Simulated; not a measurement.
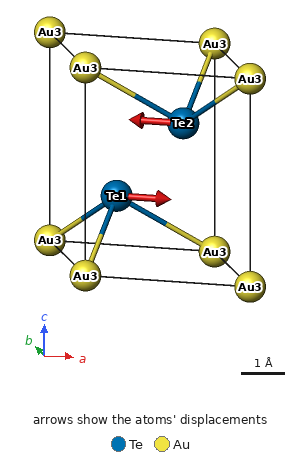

One vibrational mode of solid Te$_{2}$Au at the zone centre. The red arrows are the displacements of the atoms (eigenvector over the root of the mass), of arbitrary overall length and sign. The picture is a ball-and-stick view of the conventional cell, seen slightly off an axis. Lengths and directions refer to the drawn axes.

Method: DFT LDA, scalar-relativistic, plane waves, PAW.

Input
```yaml
crystal:
  lattice:
    - [3.5727018651, -2.0627806392, 0.0010950241]
    - [3.5727018651, 2.0627806392, 0.0010950241]
    - [-0.0017886514, 0.0, 5.062656637]
  atoms:
    - { symbol: Te, position: [0.6667161088, 0.6667161088, 0.2885103559] }
    - { symbol: Te, position: [0.3332838912, 0.3332838912, 0.7114896441] }
    - { symbol: Au, position: [0.0, 0.0, 0.0] }
basis:
  ecutwfc: 420
kpoints:
  mp_grid: { grid: [12, 12, 8] }
hamiltonian:
  xc: lda
scf:
  occupations: { method: fermi_dirac, width: 0.15 }
output:
  eigenvalues: true
phonons:
  method: dfpt
  eigenvectors: true
```

Command:
```bash
dft run input.yaml --threads 1 --pin off --max-ram 3072MiB --backend cpu --events-out ev --progress --plain --runs-dir out
```

The frequencies depend somewhat on the k-mesh and the smearing.

> What mode is this, and where does it lie in the spectrum?

This is the E_g mode (doubly degenerate; one member of the set is drawn) at 50 cm⁻¹, the lowest optical level, Raman-active by symmetry. The Au atoms stay at rest; atoms of one kind move against one another, with no net shift of their sublattice.

Timing: the LDA phonon run behind this needed 14 min of wall time on one thread of Intel Xeon at 2.5 GHz (Skylake/Cascade Lake), with a peak memory of 2.1 GiB. The host was shared, so the time is rough. The program was a development build.
